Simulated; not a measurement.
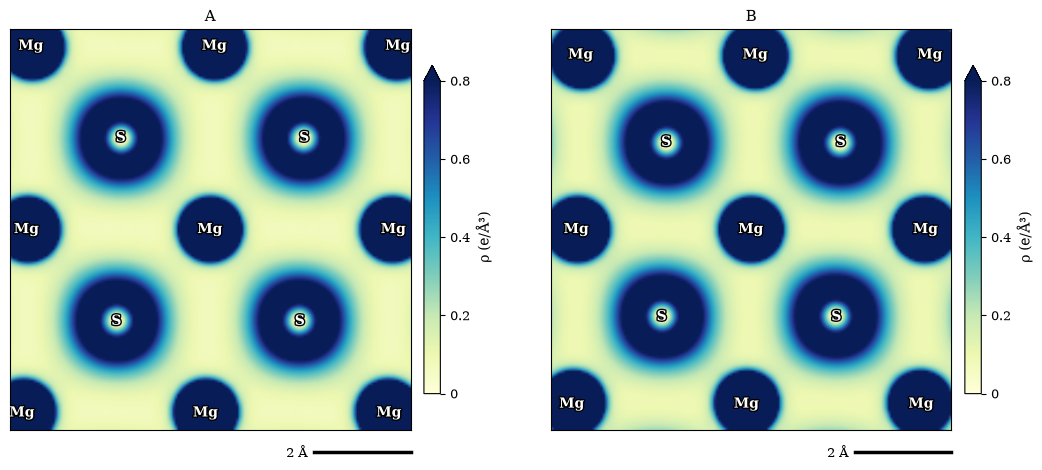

MgS. The valence pseudo-density of two cells that differ in size, on the (101) plane of each (indices in the axes of the calculation cell), at one length scale and on one colour scale; one has 16.7 and the other 19.4 Å³ an atom.

Space group I4/mmm.

Level of theory: DFT PBE, scalar-relativistic, plane waves, PAW.

The density is the valence pseudo-density of a PAW calculation; it isn't the true density close to the nuclei.

The larger cell:

```
Mg S
1.0
     0.00000    2.66669    2.73173
     2.66669    0.00000    2.73173
     2.66669    2.66669    0.00000
Mg S
1 1
Direct
  0.00000 0.00000 0.00000
  0.50000 0.50000 0.50000
```

The smaller cell: a = 3.634 Å, b = 3.634 Å, c = 3.587 Å, α = 60.42°, β = 60.42°, γ = 59.16°.

Which is the denser cell? Describe the effect of the change.

Answer. Panel B is the smaller cell, by 14 % in volume. From the larger cell to the smaller, the shortest Mg–S contact goes from 2.67 to 2.54 Å, and the density at its midpoint from 0.25 to 0.3 e/Å³; the pressure goes from −5 to 6 GPa; the Kohn–Sham gap goes from 2.5 eV to 2.8 eV.

Of two timed runs behind this (PBE single point; inputs of 2 atoms), the shorter took 1.1 s of wall time and the longer 2.5 s, on one thread of virtual AMD Turin (Zen 5). Launch command: `dft run input.yaml --threads 1 --pin off --max-ram 2560MiB --backend cpu --events-out ev --progress --plain --runs-dir out`. The hosts were shared, and the program was a development build.
